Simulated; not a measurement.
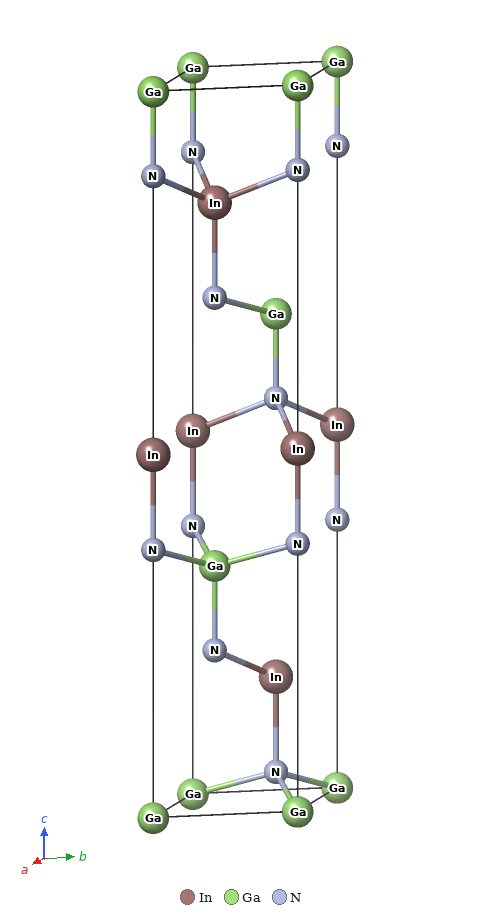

Ball-and-stick drawing of the structure, looking slightly off an axis. The outline marks the conventional unit cell.

Determine the stoichiometry.

InGaN₂. The cell holds 3 In, 3 Ga, 6 N, counting shared atoms by their share.

Give the crystal system and centring.

Rhombohedral (trigonal R) lattice; the crystal system is trigonal.

Which of the 230 space groups is it?

R3m (No. 160), with In on 3a, Ga on 3a, N on 3a and N on 3a.

What is the coordination of Ga?

Each Ga has four N in a tetrahedral arrangement.

What lies around In?

Each In has four N in a tetrahedral arrangement.

What kind of network do the bonds form?

The bonds build a three-dimensional framework.

The structure was taken from a structure listed in the Materials Project, with elements exchanged, so it need not be a known form of the compound. The geometry was optimised with DFT PBEsol, scalar-relativistic, plane waves, PAW.

Cost: the PBEsol cell relaxation behind this (4 atoms in its input) took 73 s of wall time on one thread of Arm Neoverse V2, with a peak memory of 0.53 GiB. The host was shared with other jobs. The program was a development build.
